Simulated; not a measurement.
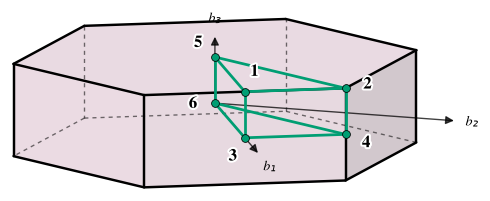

Crystal: In3GaN4, coordinates from a relaxation with the program, DFT PBE, scalar-relativistic, plane waves, PAW. The first Brillouin zone of a primitive hexagonal lattice (hP; extended symbol hP2) is drawn with its special points numbered. Geometry calculated from the standardised cell; symmetry tolerance 0.002 Å.

a = 3.491 Å, b = 3.491 Å, c = 11.366 Å, α = 90.00°, β = 90.00°, γ = 120.00°.

Labels and path follow the convention of Hinuma et al. (2017), as computed by seekpath; the arrows show the directions of the reciprocal primitive vectors b₁, b₂, b₃, in which coordinates are given.

Q: Give the label and coordinates of each numbered point.

A:
| no. | label | coordinates |
| --- | --- | --- |
| 1 | L | (1/2, 0, 1/2) |
| 2 | H | (1/3, 1/3, 1/2) |
| 3 | M | (1/2, 0, 0) |
| 4 | K | (1/3, 1/3, 0) |
| 5 | A | (0, 0, 1/2) |
| 6 | Γ | (0, 0, 0) |

Time and hardware: a run of the PBE cell relaxation behind this (8 atoms in its input) took 75 s on 2 threads of Arm Neoverse V1, with a peak memory of 0.58 GiB. The host was shared, so the time is rough. The program was a development build.
